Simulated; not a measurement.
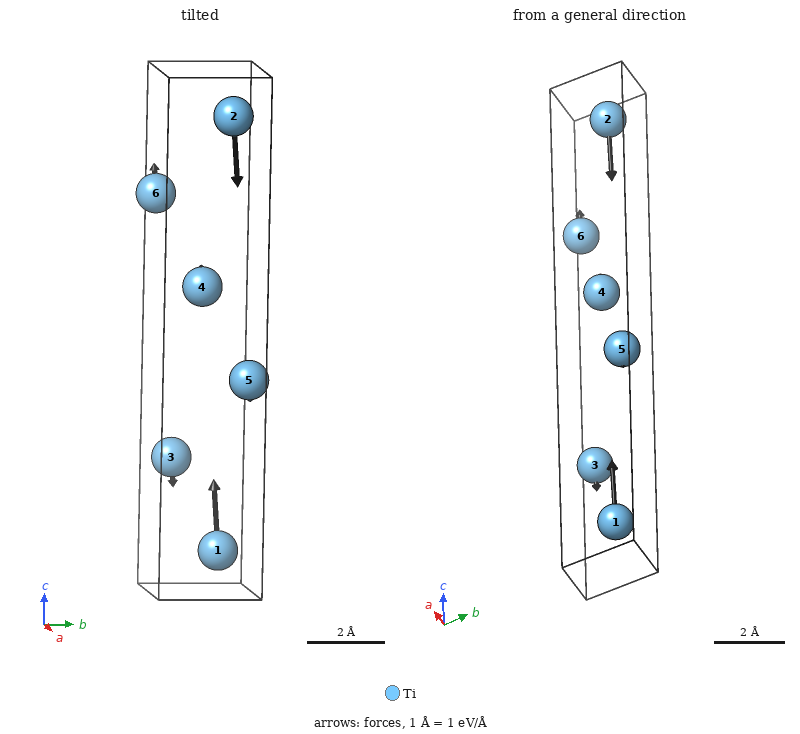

The crystal in a spheres-only representation, seen slightly off an axis and from a general direction. The parallelepiped is the simulation cell. The arrows are the computed forces on the atoms.

System: Ti. Method used: DFT PBEsol, scalar-relativistic, plane waves, PAW. It ran with 420 eV cutoff, k-points on a 19×19×4 grid, Gaussian smearing of 0.15 eV, no spin polarisation.

### Has this structure been optimised to equilibrium?

No. The atoms still feel forces of up to about 1.4 eV/Å, far above a usual threshold of 0.01 to 0.03 eV/Å.

### Which atom has the biggest force on it?

Ti1 and Ti2, about 1.4 eV/Å.

Its origin is a structure as deposited in the Crystallography Open Database. The cell was then strained or its atoms displaced on purpose. A calculation with the program used it as input.

Run time: the PBEsol single point behind this (6 atoms in its input) needed 50 s (wall time) on 2 threads of Intel Xeon Platinum 8259CL (Skylake/Cascade Lake), with a peak memory of 1.3 GiB. The host was shared, and the program was a development build.
